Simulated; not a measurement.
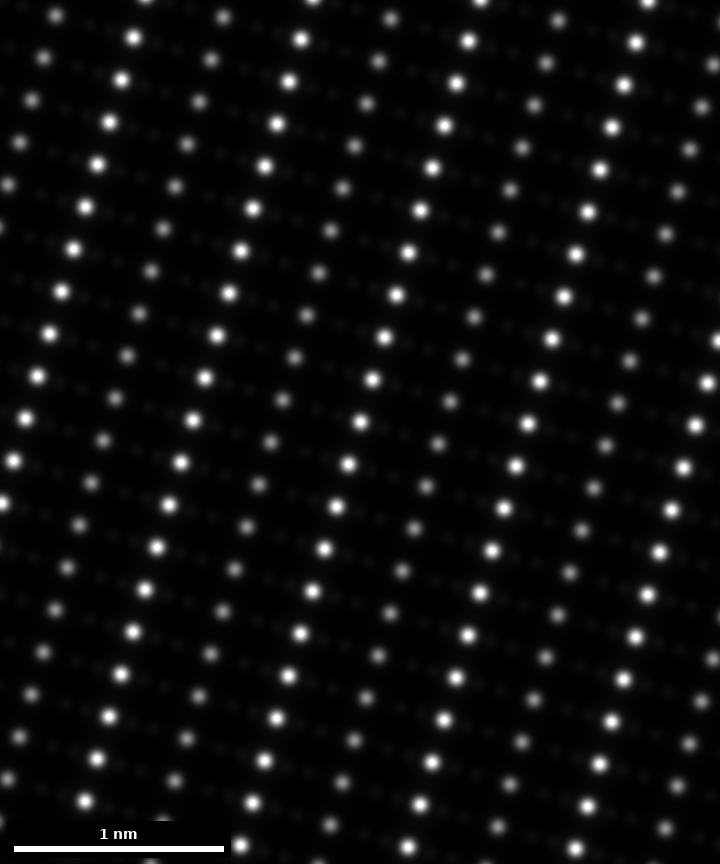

Z-contrast image of BaThF6 (P-6m2, No. 187). The image is simulated as a sum over atoms of Z^1.7, blurred by a 0.53 Å probe (no channelling). The probe carries 15 % of its weight in a tail 2.5 times as wide. The display is stretched by a gamma of 0.8; percentages refer to the linear signal. Structure used: the end point of a relaxation at fixed volume with DFT PBEsol, scalar-relativistic, plane waves, PAW.

```
Ba F Th
1.0
     4.20968    0.00000    0.00000
    -2.10484    3.64569    0.00000
     0.00000    0.00000    7.73310
Ba F Th
1 6 1
Direct
  0.66667 0.33333 0.00000
  0.00000 0.00000 0.00000
  0.00000 0.00000 0.50000
  0.66667 0.33333 0.35255
  0.33333 0.66667 0.21682
  0.33333 0.66667 0.78318
  0.66667 0.33333 0.64745
  0.33333 0.66667 0.50000
```

Q: Which beam direction gives this image, [201], [311], [100] or [210]? (Directions equivalent by symmetry count as one.)

A: [210]. The projected cells are 2.85 × 3.91 Å, 111° for [201]; 2.65 × 3.30 Å, 92° for [311]; 3.65 × 7.73 Å, 90° for [100]; 2.10 × 7.73 Å, 90° for [210], and the image repeats as the [210] one does.

Time and hardware: the PBEsol fixed-volume relaxation behind this (8 atoms in its input) needed 5.9 s (wall time) on 8 threads of Arm Neoverse V2, with a peak memory of 0.59 GiB. Launch command: `dft run input.yaml --threads 8 --pin off --max-ram 12288MiB --backend cpu --events-out ev --progress --plain --runs-dir out`. The host was shared with other jobs. The program was a development build.
